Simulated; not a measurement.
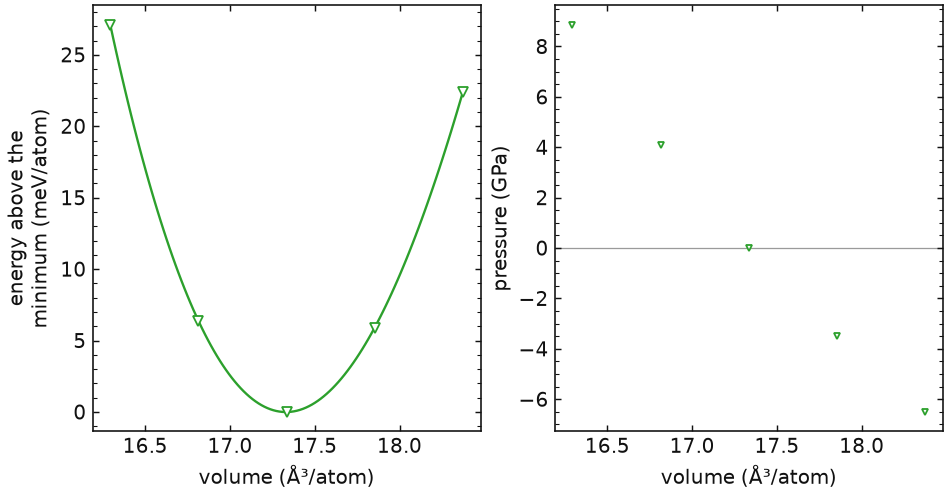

Plotted: energy above the minimum and pressure against volume for Ti₃Sn, space group Cmcm (No. 63).

Structure:
```
CELL_PARAMETERS angstrom
2.84586 -5.19322 0.00000
2.84586 5.19322 0.00000
0.00000 0.00000 4.69134
ATOMIC_POSITIONS crystal
Ti 0.17744 0.82256 0.75000
Ti 0.82256 0.17744 0.25000
Ti 0.16786 0.31462 0.75000
Ti 0.31462 0.16786 0.25000
Ti 0.83214 0.68538 0.25000
Ti 0.68538 0.83214 0.75000
Sn 0.66741 0.33259 0.75000
Sn 0.33259 0.66741 0.25000
```

Computed with an electronic-structure code: third-order Birch-Murnaghan fit to density functional energies at scaled volumes of the given relaxed cell, shape and atoms relaxed at each volume (as far as symmetry leaves them free); energies count from the fitted minimum; plane waves with PAW datasets, Γ-centred k mesh. Level: PBEsol, no spin polarisation.

wave cutoff 420 eV; k mesh 8×8×8; occupations Gaussian; smearing width 0.1 eV.

Q: How stiff is the solid, and where is its volume at rest?

A: A third-order Birch–Murnaghan fit gives V0 = 17.33 Å³/atom, B0 = 126 GPa and B′ = 4.1.

Q: Read off the course of the pressure.

A: It falls from 8.86 GPa at volume 16.294 Å³/atom to −6.51 GPa at 18.374 Å³/atom, and changes sign near 17.34 Å³/atom.

Q: Is there a gap?

A: No, the levels on the k mesh show a metal at every point.

Wall times with 8 atoms in the input, where recorded: PBEsol fixed-volume relaxation (4 runs), 2.2 to 2.8 min each; PBEsol cell relaxation, 3.8 min. They ran on 2 threads of Intel Xeon Platinum 8259CL (Skylake/Cascade Lake). This isn't a like-for-like benchmark. The hosts were shared with other jobs. The program was a development build.
